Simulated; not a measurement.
P

```
P
1.0
     0.00000    0.13173   10.25546
     3.28373    0.00000    0.00000
     0.00000   34.85703   -4.63208
P
8
Direct
  0.02814 0.00000 0.47016
  0.57724 0.00000 0.47186
  0.42276 0.00000 0.52814
  0.97186 0.00000 0.52984
  0.28041 0.50000 0.52868
  0.82951 0.50000 0.53038
  0.17049 0.50000 0.46962
  0.71959 0.50000 0.47132
```

Space group P2/m; a cell that goes back to a database of computed crystals (as listed there, or changed since), not necessarily the ambient phase; not relaxed (largest force 0.6 eV/Å).

Method: DFT PBEsol, scalar-relativistic, plane waves, PAW.

What can the converged valence pseudo-density and electron localisation function tell about the bonding?

Answer. P–P (2.24 Å): ρ at the midpoint is about 0.73 e/Å³; the ELF peaks at about 0.90 between the atoms.

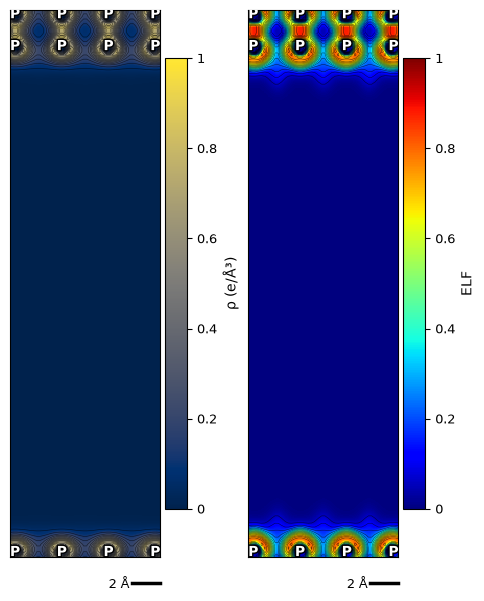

Computed valence pseudo-density and electron localisation function on the (101) plane of the conventional cell, in this order. 

The PBEsol single point behind this (8 atoms in its input) needed 20 s (wall time) on 2 threads of Arm Neoverse V1, with a peak memory of 1.2 GiB. The host was shared with other jobs. The program was a development build.
